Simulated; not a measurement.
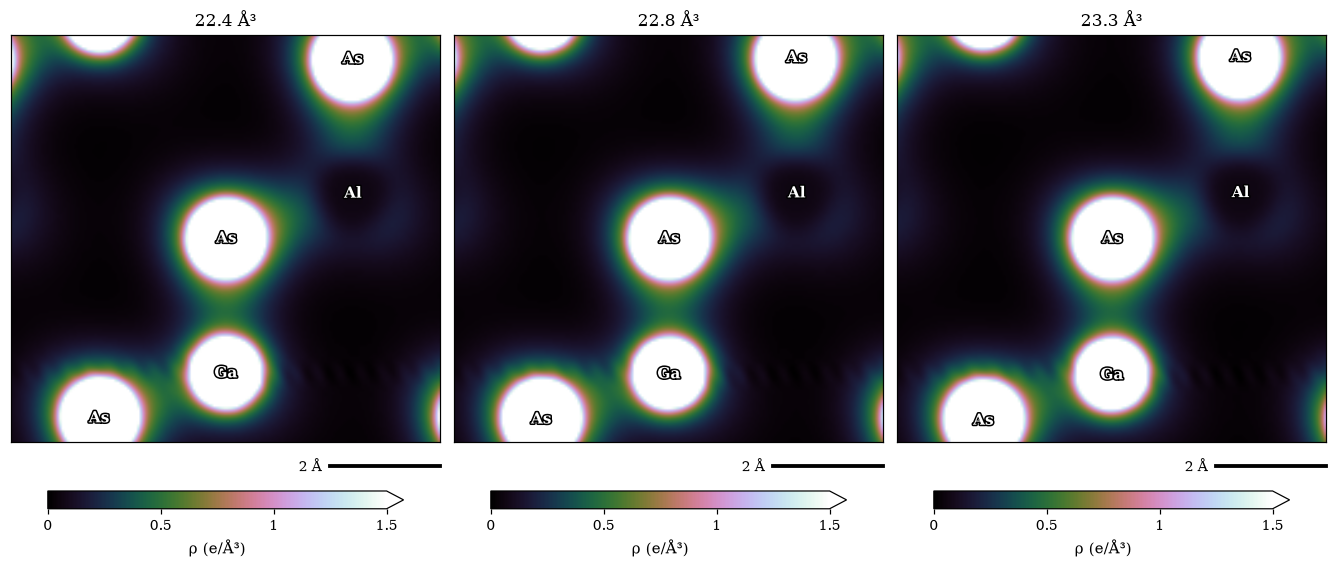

AlGaAs2. The valence pseudo-density of cells scaled evenly to different volumes (given per atom above each panel), on the (101̄) plane of each (indices in the axes of the cell below), at one length scale and on one colour scale.

A structure from a database of computed crystals, not necessarily the ambient phase.

These are results of an electronic-structure code, Kohn-Sham DFT of a periodic cell, PBEsol, built-in PAW, not measurements.

The density is the valence pseudo-density of a PAW calculation; it isn't the true density close to the nuclei.

The largest cell:

```xyz
4
Lattice="4.0900 0.0000 0.0000 -2.0450 1.1807 6.6743 2.0450 -3.5420 0.0000" Properties=species:S:1:pos:R:3 pbc="T T T"
As    2.0450   -1.1807    0.8289
As    4.0900   -2.3614    4.1746
Ga    2.0450   -1.1807    3.3345
Al    0.0000    0.0000    0.0048
```

| volume (Å³/atom) | Al–As contact in the plane (Å) | ρ at its midpoint (e/Å³) | pressure (GPa) | gap on the mesh (eV) | 
| --- | --- | --- | --- | --- |
| 22.35 | 2.436 | 0.489 | 1.3 | 0.93 | 
| 22.80 | 2.453 | 0.477 | −0.1 | 0.81 | 
| 23.26 | 2.469 | 0.466 | −1.5 | 0.69 | 
| 23.72 | 2.485 | ? | ? | ? | 
| 24.17 | 2.501 | 0.447 | −3.7 | 0.46 | 

Q: Estimate the missing row, and compare with the calculation.

A: Over the known rows ln ρ falls by 1.38 per Å of Al–As distance (a least-squares line), which gives 0.457 e/Å³ at 2.485 Å; the calculation gives 0.456 e/Å³. For the pressure, a straight line in volume between the neighbouring rows gives −2.6 GPa; the calculation gives −2.7. For the gap on the mesh, a straight line in volume between the neighbouring rows gives 0.57 eV; the calculation gives 0.58.

Run times: 5 timed runs behind this (PBEsol single point; inputs of 4 atoms) took 17 to 21 s of wall time each (median 20 s), on one thread of Intel Xeon at 2.3 GHz. Launch command: `dft run input.yaml --threads 1 --pin off --max-ram 3584MiB --backend cpu --events-out ev --progress --plain --runs-dir out`. The hosts were shared with other jobs. The program was a development build.
